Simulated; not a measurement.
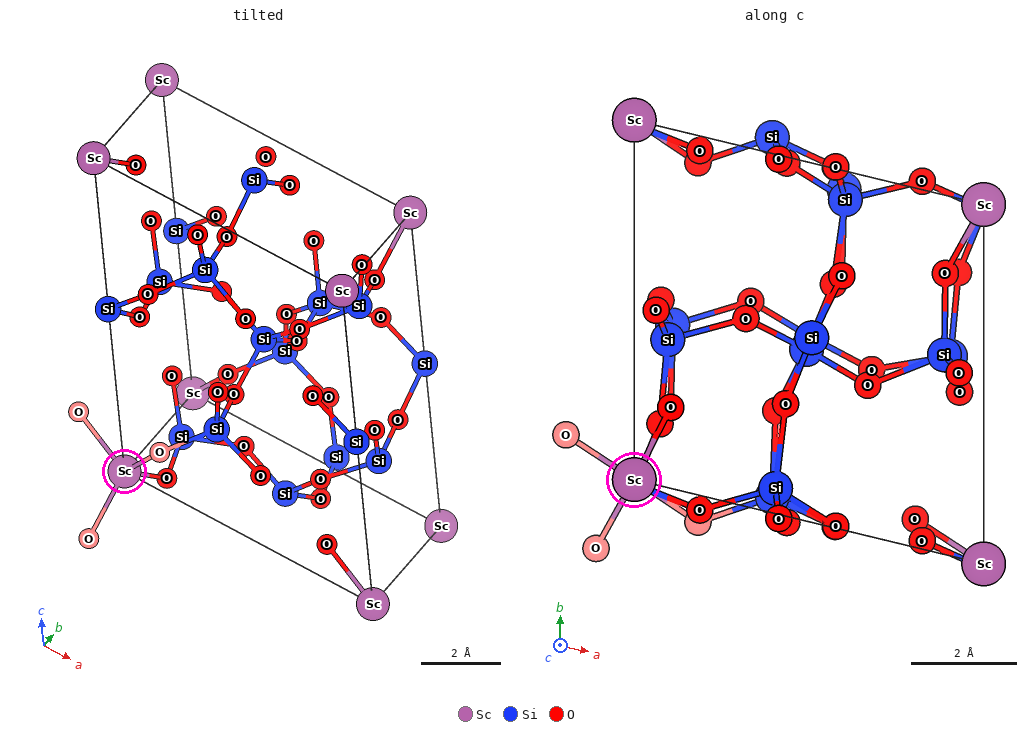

A ball-and-stick rendering, viewed slightly off an axis and along the c axis. Lines trace the edges of the cell (the run's own, in a reduced setting). The neighbours of the ringed atom that lie outside the box are added in fainter colours.

Cell dimensions are a = 7.31 Å, b = 7.31 Å, c = 9.83 Å, α = 109.65°, β = 109.65°, γ = 95.46°.

The composition is ScSi11O24.

**To which atoms is each Si bonded?**

Four O in a tetrahedral arrangement at about 1.6 to 1.7 Å.

**What is the environment of the ringed atom?**

It is the only scandium atom in the cell, bonded to four O in a distorted tetrahedral arrangement at about 1.9 Å.

**Does the bonding give isolated units, chains, sheets or a framework?**

The bonds build a three-dimensional framework.

The structure was taken from a measured structure from the Crystallography Open Database, repeated into a supercell with a point defect put in. The atoms were relaxed in a fixed cell with the program, DFT, PBE, plane-wave PAW, scalar-relativistic.

Time and hardware: the run behind this (36 atoms in its input) took 16 min on one thread of Arm Neoverse V2, with a peak memory of 1.4 GiB. The host was shared, so the time is rough. The program was a development build.
